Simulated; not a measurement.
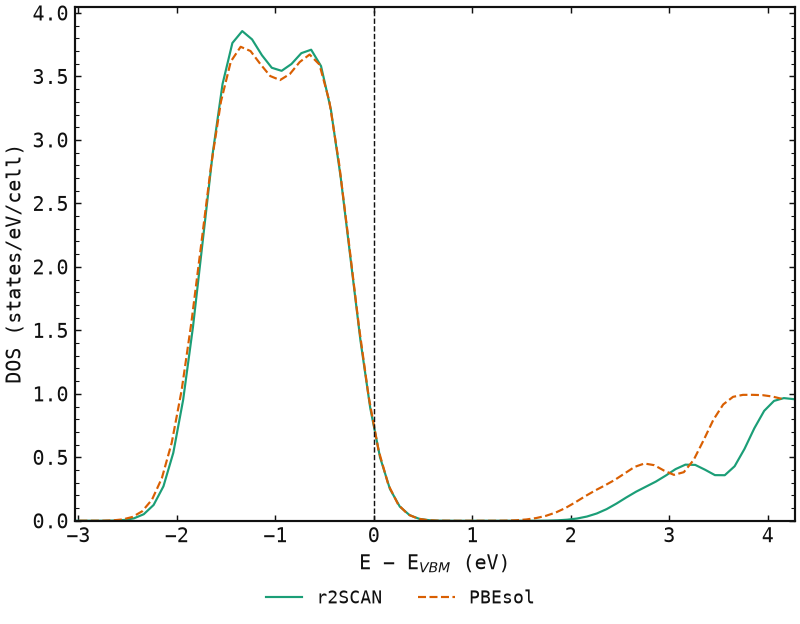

Total densities of states of rocksalt BaO, space group Fm-3m, 2 atoms in the primitive cell (cubic a = 5.500 Å), by two methods on the same cell. The DOS curves are built from the levels of the k mesh with Gaussians 0.55 eV wide, which also blur the band edges; ripples of that width can come from the mesh. Each is counted from its own valence-band top.

Q: What changes from one method to the other?

A: r2SCAN gives a gap of 2.29 eV and PBEsol gives a gap of 1.86 eV.

Settings. r2SCAN: all-electron LAPW, no spin polarisation, no spin-orbit coupling, 8×8×8 k mesh, Fermi-Dirac smearing of 0.05 eV. PBEsol: all-electron LAPW, no spin polarisation, no spin-orbit coupling, 8×8×8 k mesh, Fermi-Dirac smearing of 0.05 eV.

Gaps are the smallest over all k points computed. Spin-orbit coupling is left out, which matters for Ba. LDA, GGA and most meta-GGA functionals understate gaps.

Wall times with 2 atoms in the input: PBEsol band structure, 6 s; r2SCAN band structure, 7.7 s. They ran on one thread of Intel Xeon 6975P-C (Granite Rapids). Each time covers all that its run computed. The hosts were shared, so the times are rough. The program was a development build.
